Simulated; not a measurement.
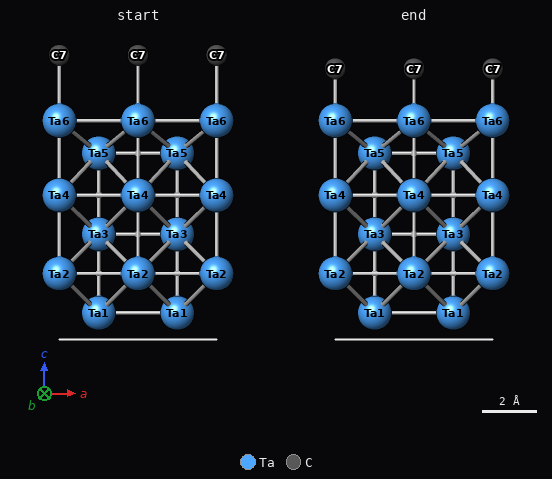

The structure of a slab of composition Ta$_{6}$C (cut from the Fm-3m phase) before (left) and after (right) a constrained relaxation, at one scale.

The picture is a ball-and-stick view of the 2 × 2 repeat of the cell, outlined in the plane, without the vacuum, seen along the b axis.

Case: C over the place (0/4, 0/4) of the surface cell, its height relaxed. The slab is the (1 1 0) face of Ta with C on it. 6 atoms are held fixed.

Computed with an electronic-structure code, DFT PBEsol, scalar-relativistic, plane waves, PAW.

Input file:
```yaml
crystal:
  lattice:
    - [2.952588334, 0.0, 0.0]
    - [0.0, 4.1755904661, 0.0]
    - [0.0, 0.0, 26.3814708351]
  atoms:
    - { symbol: Ta, position: [0.5, 0.5, 0.3221958341] }
    - { symbol: Ta, position: [0.0, 0.0, 0.3781553435] }
    - { symbol: Ta, position: [0.5, 0.5, 0.434114853] }
    - { symbol: Ta, position: [0.0, 0.0, 0.4894831972] }
    - { symbol: Ta, position: [0.5, 0.5, 0.5494072472] }
    - { symbol: Ta, position: [0.0, 0.0, 0.5956583999] }
    - { symbol: C, position: [0.0, 0.0, 0.6889056648] }
basis:
  ecutwfc: 420
kpoints:
  mp_grid: { grid: [10, 7, 1] }
hamiltonian:
  xc: pbesol
scf:
  occupations: { method: gaussian, width: 0.1 }
output:
  forces: true
  eigenvalues: true
  write_density: true
  write_potential: true
  elf: true
  volumetric_format: npy
relax:
  adjacent_minimum: "off"
  f_tol: 0.02
  max_steps: 25
  constraints: [{ sites: [0, 1, 2, 3, 4, 5] }, { site: 6, fix: xy }]
efield:
  axis: 3
  dipole_correction: true
  ramp_width: 0.04
```

Run as
```bash
dft run input.yaml --threads 2 --pin off --max-ram 5120MiB --backend cpu --events-out ev --progress --plain --runs-dir out
```

Q: Summarise the run.

A: Over 5 geometry steps the energy falls by 1.018 eV per cell of the calculation. The largest force component left free by the constraints goes from 2.8 to 0.0036 eV/Å. C7 moves most: 0.51 Å along the normal (−c). Ta stays in place. The cell stays as it was. Among the contacts that change: Ta6–C7 2.460 → 1.955 Å. Cost: 2.7 min on 2 threads of Arm Neoverse V2 (shared host), peak memory 0.68 GiB.

Limits of the set-up: the periodic images lie only 3.0 Å apart, so the values are limited by the cell's size.
